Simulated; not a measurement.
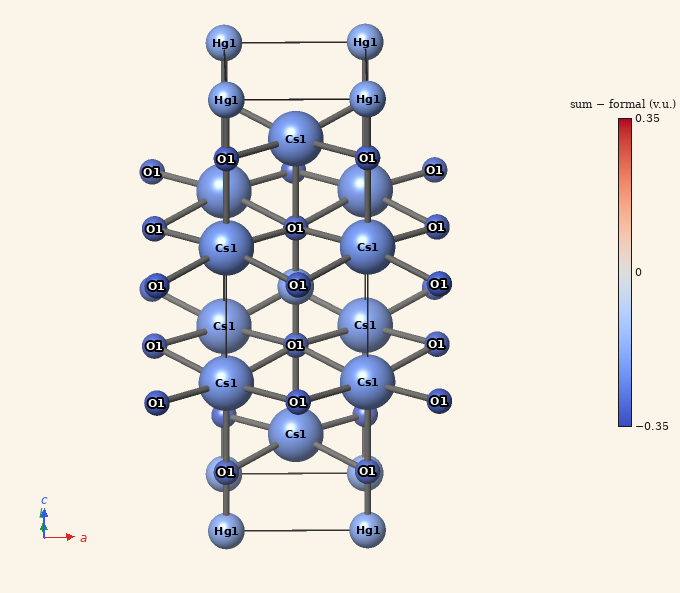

Atoms of Cs$_{2}$HgO$_{2}$ (I4/mmm) coloured by their computed bond-valence sum less the size of their formal valence (view from a free direction).

Bond valence s = exp((R0 − d)/b), R0 fitted to published crystal structures with b = 0.37 Å; R0 in Å: Cs+–O 2.387; Hg2+–O 1.939.

The cell is taken from a calculation's input that goes back to an entry of the Crystallography Open Database (an earlier step may have relaxed or displaced it).

```
Cs Hg O
1.0
     4.35000    0.00000    0.00000
     0.00000    4.35000    0.00000
     0.00000    0.00000   14.51000
Cs Hg O
4 2 4
Direct
  0.00000 0.00000 0.34300
  0.50000 0.50000 0.15700
  0.50000 0.50000 0.84300
  0.00000 0.00000 0.65700
  0.00000 0.00000 0.00000
  0.50000 0.50000 0.50000
  0.00000 0.00000 0.13600
  0.50000 0.50000 0.36400
  0.50000 0.50000 0.63600
  0.00000 0.00000 0.86400
```

Site labels: Cs1 at 0.000, 0.000, 0.343; Hg1 at 0.000, 0.000, 0.000; O1 at 0.000, 0.000, 0.136.

Q: Which site departs most from its formal valence?

A: O1, whose sum is 1.70 against 2: it is underbonded, its bonds being long for the ion.

Q: Give the sums of all sites.

A:
```csv
site,"x, y, z",formal valence,bond-valence sum,difference
Cs1,"0.000, 0.000, 0.343",+1,0.79,-0.21
Hg1,"0.000, 0.000, 0.000",+2,1.83,-0.17
O1,"0.000, 0.000, 0.136",−2,1.70,-0.30
```

Q: Is the structure strained by this measure?

A: The global instability index (root mean square of the differences over all atoms) is 0.25 v.u.: above 0.2, which by the usual rule of thumb marks a strained structure, or a parameter that doesn't suit the bond. The cell was not relaxed for this table, and a volume that is off by a few per cent shifts all sums together.

Cost: the calculation behind this (5 atoms in its input, 3 SCF iterations) was stopped at its time limit after 18 s of wall time on one thread (processor not recorded). The command was `dft run input.yaml --threads 1 --pin off --max-ram 1228MiB --backend cpu --events-out ev --progress --plain --runs-dir out`. The program was a development build.
